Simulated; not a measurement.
**What a change does: geometry relaxation on TiO2**

System: TiO2 (6 atoms in the cell).
Method of the first run: DFT, r2SCAN, plane waves, PAW, no spin polarisation.

The structure derives from a Materials Project entry. The geometry comes from this level: PBE. Text and figures count atoms from 1; the logs count them from 0 in places.

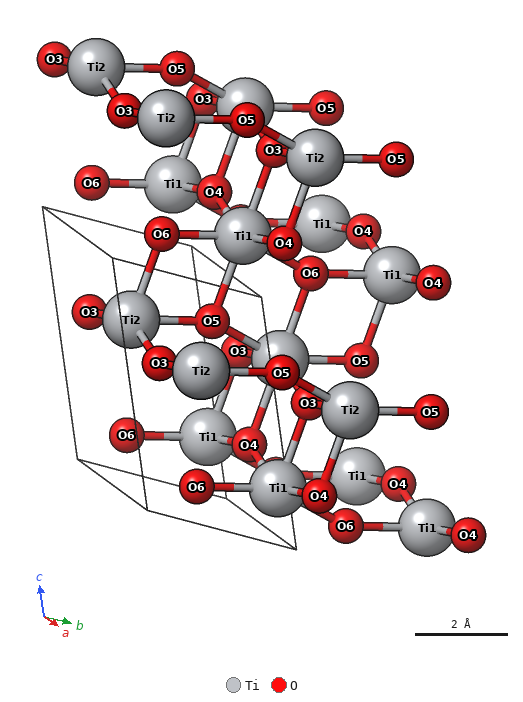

The input geometry (ball-and-stick view of the cell of the calculation, repeated 2 × 2 × 2, seen slightly off an axis; atoms are numbered from 1 in the order of the input). Near neighbours in the crystal (not all of them lie inside the picture): Ti has 6 O at 1.95 to 2.00 Å; O has 3 Ti at 1.95 to 2.00 Å.

**The input, the first run**
```yaml
crystal:
  lattice:
    - [2.6861077653, -2.6861719524, -0.0195642582]
    - [2.6861077653, 2.6861719524, -0.0195642582]
    - [-2.6488176844, 0.0, 4.8695033964]
  atoms:
    - { symbol: Ti, position: [0.1251061462, 0.8748938538, 0.25] }
    - { symbol: Ti, position: [0.8748938538, 0.1251061462, 0.75] }
    - { symbol: O, position: [0.3313992509, 0.0816161485, 0.6629152268] }
    - { symbol: O, position: [0.6686007491, 0.9183838515, 0.3370847732] }
    - { symbol: O, position: [0.9183838515, 0.6686007491, 0.8370847732] }
    - { symbol: O, position: [0.0816161485, 0.3313992509, 0.1629152268] }
kpoints:
  mp_grid: { grid: [6, 6, 6] }
hamiltonian:
  xc: r2scan
scf:
  occupations: { method: fermi_dirac, width: 0.02 }
relax:
  f_tol: 0.005
  cell: {}
output:
  write_density: true
  write_potential: true
  elf: true
  volumetric_format: npy
```

Launched with:
```bash
dft run input.yaml --threads 4 --pin off --max-ram 6451MiB --backend cpu --events-out ev --progress --plain --runs-dir out
```

Hardware: 4 threads of Intel Xeon (Granite Rapids), 64 GiB of memory available, shared host.

**Output, shortened to warnings, some set-up lines, iterations and results (the first run)**
```
Basis set: ecut = 500 eV, 1741 PW (Γ), exchange–correlation on 120×120×180 points (64 copies of the dense FFT grid, shifted against one another)
Symmetry: 4 space group operations
k-points: 68 of 216
Initial density: superposition of atomic densities (neutral atoms: chi_scale 0, normalization atom), corrected by the library's trained network
[...]
SCF iter   1: F=—  HF=-7292.623199 eV  |F-HF|=—  |Δ(HF+E_count)|=         —  Δρ=2.68e-2  dr2=5.94e-1  dr2_τ=3.81e-1  ethr=1.77e-3  ⟨swp⟩=5.9  Hψ=8513  notcnv=0
SCF iter   2: F=—  HF=-7292.647461 eV  |F-HF|=—  |Δ(HF+E_count)|=   2.43e-2  Δρ=1.26e-2  dr2=5.60e-2  dr2_τ=3.13e-2  ethr=1.24e-3  ⟨swp⟩=2.9  Hψ=4418  notcnv=0  defer=118
SCF iter   3: F=—  HF=-7292.640475 eV  |F-HF|=—  |Δ(HF+E_count)|=   6.99e-3  Δρ=4.05e-3  dr2=7.13e-3  dr2_τ=5.95e-4  ethr=1.17e-4  ⟨swp⟩=2.0  Hψ=3276  notcnv=0  defer=118
SCF iter   4: F=—  HF=-7292.640456 eV  |F-HF|=—  |Δ(HF+E_count)|=   1.84e-5  Δρ=1.14e-3  dr2=5.27e-4  dr2_τ=1.12e-4  ethr=1.49e-5  ⟨swp⟩=2.0  Hψ=3017  notcnv=0  defer=118
SCF iter   5: F=—  HF=-7292.640540 eV  |F-HF|=—  |Δ(HF+E_count)|=   8.32e-5  Δρ=1.95e-4  dr2=3.88e-5  dr2_τ=1.76e-6  ethr=1.10e-6  ⟨swp⟩=2.1  Hψ=3180  notcnv=0  defer=118
[... 37 lines ...]
SCF iter   4: F=—  HF=-7292.663334 eV  |F-HF|=—  |Δ(HF+E_count)|=  4.94e-10  Δρ=1.71e-6  dr2=2.00e-9  dr2_τ=1.91e-10  ethr=1.04e-11  ⟨swp⟩=2.0  Hψ=3128  notcnv=0
SCF iter   5: F=—  HF=-7292.663334 eV  |F-HF|=—  |Δ(HF+E_count)|=  3.25e-10  Δρ=5.64e-7  dr2=6.39e-11  dr2_τ=3.87e-11  ethr=4.17e-12  ⟨swp⟩=2.4  Hψ=3373  notcnv=0
SCF iter   6: F=-7292.663334 eV  HF=-7292.663334 eV  |F-HF|=7.28e-12  |Δ(HF+E_count)|=  1.23e-10  Δρ=1.53e-7  dr2=1.07e-11  dr2_τ=2.59e-12  ethr=1.00e-12  ⟨swp⟩=6.0  Hψ=8888  …
SCF 6 converged in 6 iterations: F = -7292.663334 eV  dr2 = 1.07e-11
relax step   6: F+E_penalty+E_count = -7292.66333379 eV  Δ(F+E_penalty+E_count) = +1.001e-3 eV  max|allowed force component| = 1.380e-3 eV/Å  Δτ_max = 0.0000 Å  P = +0.012 …
basis re-selected at this cell: Δ(F+E_penalty+E_count) = +1.001e-3 eV, ΔP = +0.010 GPa vs the last step (what re-selecting the basis moved, of the pressure what is left beyond the Pulay correction that the steps carried, after the strain that the cell walked since its last selection, with what the …
SCF converged after 6 iterations
Free energy (F): -7292.663334 eV
Harris-Foulkes:  -7292.663334 eV  (|F-HF|=7.28e-12)
Internal energy: -7292.663334 eV  (E = F + TS)
E sigma→0 (E₀):  -7292.663334 eV
Fermi energy:    8.167758 eV
--- Per-component energies (eV) ---
  E_band       = -507.906182
  E_kinetic    = 1251.731286
  E_local      = -3571.343828  (includes V_loc(G=0)·N_el)
  E_nonlocal   = 191.965184
  E_hartree    = 1382.764419
  E_xc         = -482.717132
  E_vxc        = -693.321218  (∫ρ·V_xc dr)
  E_paw        = -2747.619891  (= ΣΔE_a)
  E_vpaw       = -498.332708  (= ΣTr[D̂ρ^β])
  E_aug_tail   = 0.004417  (compensation charges beyond the density's cutoff)
  E_vtau       = 45.861875  (kinetic-family band-sum trace: ∫τ·v_τ [+ j·A + Jᵃ·Aᵃ] dr)
  E_ewald      = -3316.813109
  E_core_change = -0.634678  (= ΣΔE_core)
  E_smearing   = -0.000000  (= −TS)
  E_closure    = -0.000000  (closes the sum)
  Σ components = -7292.663334   (vs F -7292.663334, Δ=0.00e0)
--- Forces (eV/Å), atoms counted from 1 ---
  atom   1  Ti    -0.00000000     0.00009290     0.00000000
  atom   2  Ti     0.00000000    -0.00009290     0.00000000
  atom   3  O     -0.00010696     0.00006889     0.00138031
  atom   4  O      0.00010696    -0.00006889    -0.00138031
  atom   5  O      0.00010696     0.00006889    -0.00138031
  atom   6  O     -0.00010696    -0.00006889     0.00138031
  max |Σ_I F_I| component: 0.00e0 eV/Å
--- Stress (GPa, compression-positive) ---
        0.008010       0.000000      -0.000594
        0.000000       0.008014       0.000000
       -0.000594       0.000000       0.019847
  P = ⅓ Tr σ = 0.0120 GPa (0.120 kbar)
--- Relaxed structure (5 steps of the walk, 5 accepted, 1 SCFs on fresh bases) ---
  F+E_penalty+E_count = -7292.66333379 eV   max|allowed force component| = 1.380e-3 eV/Å   (the final SCF, on the basis selected at the relaxed cell)
  cell:  # Å, volume = 68.3903 Å³
    - [2.671205748808177, -2.671280575105048, -0.01997620409939921]
    - [2.671205748808177, 2.671280575105048, -0.0199762040993992]
[...]
```

The second run used a changed input.

**The two runs side by side**

| quantity | the first run | the second run |
| --- | --- | --- |
| outcome | converged | converged |
| free energy per atom (eV) | −1215.4439 | −1199.9556 |
| gap on the mesh (eV) | 2.58 | 2.16 |
| pressure (GPa) | 0.01 | −0.01 |
| volume per atom (Å³) | 11.40 | 11.31 |
| largest force (eV/Å) | 0.001 | 0.000 |
| SCF iterations | 35 | 46 |
| irreducible k-points | 68 | 68 |
| wall time (shared host) | 12 s | 7.8 s |

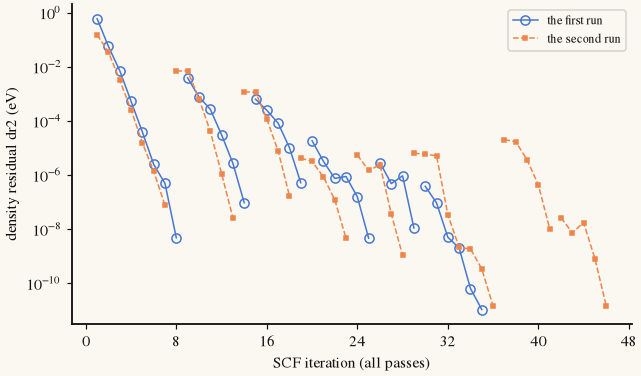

Convergence of the two runs: density residual dr2 against the SCF iteration. A break in a curve parts two SCF passes. The first run takes 35 iterations in all, and the second run takes 46.

Which change of the input explains these differences?

The change (lines with − go, lines with + come):
```diff
-  xc: r2scan
+  xc: pbesol
```

The total energies belong to different methods, so their difference says nothing on which is more stable or more accurate. The gap on the mesh goes from 2.58 to 2.16 eV. The volume per atom goes from 11.40 to 11.31 Å³. The functional changes from r2SCAN to PBEsol. The SCF takes 46 iterations over all geometry steps against 35. The default cutoff goes from 500 to 420 eV with the change. On the same kind of shared host the second run took about 0.63 times as long.

**Output, shortened to warnings, some set-up lines, iterations and results (the second run)**
```
Basis set: ecut = 420 eV, 1365 PW (Γ), exchange–correlation on 54×54×80 points (8 copies of the dense FFT grid, shifted against one another)
Symmetry: 4 space group operations
k-points: 68 of 216
Initial density: superposition of atomic densities (neutral atoms: chi_scale 0, normalization atom), corrected by the library's trained network
[...]
SCF iter   1: F=—  HF=-7199.728115 eV  |F-HF|=—  |Δ(HF+E_count)|=         —  Δρ=1.65e-2  dr2=1.51e-1  ethr=1.77e-3  ⟨swp⟩=5.5  Hψ=8476  notcnv=0
SCF iter   2: F=—  HF=-7199.701305 eV  |F-HF|=—  |Δ(HF+E_count)|=   2.68e-2  Δρ=7.41e-3  dr2=3.49e-2  ethr=3.15e-4  ⟨swp⟩=2.0  Hψ=3704  notcnv=0  defer=117
SCF iter   3: F=—  HF=-7199.695199 eV  |F-HF|=—  |Δ(HF+E_count)|=   6.11e-3  Δρ=2.42e-3  dr2=3.14e-3  ethr=7.28e-5  ⟨swp⟩=2.0  Hψ=3028  notcnv=0  defer=117
SCF iter   4: F=—  HF=-7199.694847 eV  |F-HF|=—  |Δ(HF+E_count)|=   3.52e-4  Δρ=6.40e-4  dr2=2.57e-4  ethr=6.55e-6  ⟨swp⟩=2.9  Hψ=3842  notcnv=0  defer=117
SCF iter   5: F=—  HF=-7199.694959 eV  |F-HF|=—  |Δ(HF+E_count)|=   1.13e-4  Δρ=1.19e-4  dr2=1.53e-5  ethr=5.35e-7  ⟨swp⟩=2.0  Hψ=2587  notcnv=0  defer=117
[... 52 lines ...]
SCF iter   3: F=—  HF=-7199.733429 eV  |F-HF|=—  |Δ(HF+E_count)|=   1.29e-8  Δρ=5.30e-6  dr2=1.74e-8  ethr=1.54e-11  ⟨swp⟩=2.0  Hψ=3128  notcnv=0
SCF iter   4: F=—  HF=-7199.733429 eV  |F-HF|=—  |Δ(HF+E_count)|=   2.86e-9  Δρ=1.24e-6  dr2=8.12e-10  ethr=1.54e-11  ⟨swp⟩=2.0  Hψ=3128  notcnv=0
SCF iter   5: F=-7199.733429 eV  HF=-7199.733429 eV  |F-HF|=3.64e-12  |Δ(HF+E_count)|=  2.82e-11  Δρ=2.44e-7  dr2=1.47e-11  ethr=1.00e-12  ⟨swp⟩=4.9  Hψ=9584  notcnv=0
SCF 8 converged in 5 iterations: F = -7199.733429 eV  dr2 = 1.47e-11
relax step   8: F+E_penalty+E_count = -7199.73342937 eV  Δ(F+E_penalty+E_count) = +3.729e-4 eV  max|allowed force component| = 2.684e-4 eV/Å  Δτ_max = 0.0000 Å  P = -0.009 …
basis re-selected at this cell: Δ(F+E_penalty+E_count) = +3.729e-4 eV, ΔP = -0.005 GPa vs the last step (what re-selecting the basis moved, of the pressure what is left beyond the Pulay correction that the steps carried, after the strain that the cell walked since its last selection, with what the …
SCF converged after 5 iterations
Free energy (F): -7199.733429 eV
Harris-Foulkes:  -7199.733429 eV  (|F-HF|=3.64e-12)
Internal energy: -7199.733429 eV  (E = F + TS)
E sigma→0 (E₀):  -7199.733429 eV
Fermi energy:    8.303357 eV
--- Per-component energies (eV) ---
  E_band       = -455.622149
  E_kinetic    = 1245.124186
  E_local      = -3561.684944  (includes V_loc(G=0)·N_el)
  E_nonlocal   = 200.328258
  E_hartree    = 1377.843356
  E_xc         = -486.979552
  E_vxc        = -619.854658  (∫ρ·V_xc dr)
  E_paw        = -2649.019643  (= ΣΔE_a)
  E_vpaw       = -475.231651  (= ΣTr[D̂ρ^β])
  E_aug_tail   = 0.009928  (compensation charges beyond the density's cutoff)
  E_ewald      = -3325.774939
  E_core_change = 0.419920  (= ΣΔE_core)
  E_smearing   = -0.000000  (= −TS)
  E_closure    = -0.000000  (closes the sum)
  Σ components = -7199.733429   (vs F -7199.733429, Δ=0.00e0)
--- Forces (eV/Å), atoms counted from 1 ---
  atom   1  Ti     0.00000000     0.00015907     0.00000000
  atom   2  Ti     0.00000000    -0.00015907     0.00000000
  atom   3  O      0.00018163    -0.00004277     0.00026837
  atom   4  O     -0.00018163     0.00004277    -0.00026837
  atom   5  O     -0.00018163    -0.00004277    -0.00026837
  atom   6  O      0.00018163     0.00004277     0.00026837
  max |Σ_I F_I| component: 0.00e0 eV/Å
--- Stress (GPa, compression-positive) ---
       -0.004901       0.000000      -0.001225
        0.000000      -0.005851       0.000000
       -0.001225       0.000000      -0.015921
  P = ⅓ Tr σ = -0.0089 GPa (-0.089 kbar)
--- Relaxed structure (6 steps of the walk, 6 accepted, 2 SCFs on fresh bases) ---
  F+E_penalty+E_count = -7199.73342937 eV   max|allowed force component| = 2.684e-4 eV/Å   (the final SCF, on the basis selected at the relaxed cell)
  cell:  # Å, volume = 67.8811 Å³
    - [2.665298188513141, -2.6653937786891846, -0.019903391206583056]
    - [2.665298188513141, 2.6653937786891846, -0.019903391206583045]
    - [-2.629438007461999, 8.363700281401523e-18, 4.797256089913603]
  atoms:
[...]
```
